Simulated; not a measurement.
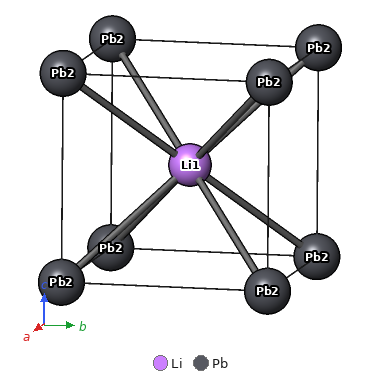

The system is LiPb (R-3m, No. 166; 2 atoms in the cell); the picture shows the reference structure. The cell is strained homogeneously, by one strain along x and y and another along z, with fractional coordinates fixed (x along [1 0 0], z along [0 0 1] of the conventional cell). First axis: strain along x and y. Second axis: strain along z. Grid: 5 × 5 points. Points are written as (first, second). All energies are given in meV/atom relative to the unstrained cell. The reference cell is the one listed in the database, not relaxed at this level. These are results of an electronic-structure code, DFT PBEsol, scalar-relativistic, plane waves, PAW, not measurements. Settings: cutoff 420 eV, k-mesh 12×12×12, gaussian smearing 0.15 eV, no spin polarisation.

Its coordinates:

```xyz
2
Lattice="2.4935 1.4396 2.0627 -2.4935 1.4396 2.0627 0.0000 -2.8792 2.0627" Properties=species:S:1:pos:R:3 pbc="T T T"
Li    0.0000    0.0000    3.0940
Pb    0.0000    0.0000    0.0000
```

Range: strain along x and y from −5.0 to 5.0 %; strain along z from −5.0 to 5.0 %.

**Predict the map.**

The lowest grid point is at (0.0 %, −2.5 %), −1.2 meV/atom from the unstrained cell. No other kind of well shows on this grid. The highest grid point, (5.0 %, 5.0 %), lies 61.2 meV/atom above the lowest. Round the minimum the valley is somewhat tilted: raising strain along x and y shifts the best value of strain along z downwards (coupling k₁₂/√(k₁₁k₂₂) about 0.4).

```
strain along z ↓, strain along x and y →  −5.0  −2.5   0.0   2.5   5.0
                                     5.0  19.3  10.2  15.5  32.8  60.1
                                     2.5  18.8   4.6   5.9  19.9  44.6
                                     0.0  22.5   3.1   0.0  10.6  32.5
                                    −2.5  31.3   6.2  −1.2   5.9  24.7
                                    −5.0  45.9  15.4   3.5   6.6  22.0
```

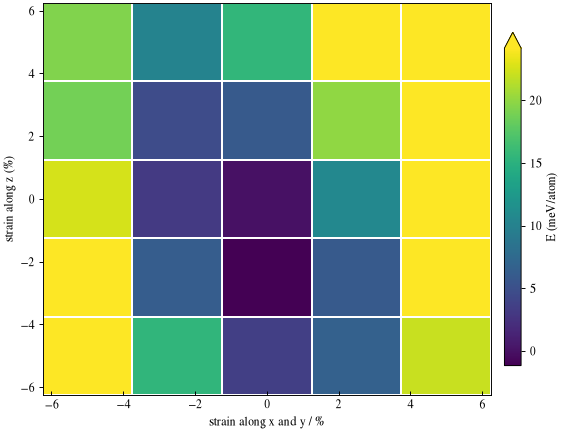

In the figure: one coloured cell a grid point, one colour for all values above the top of the scale.
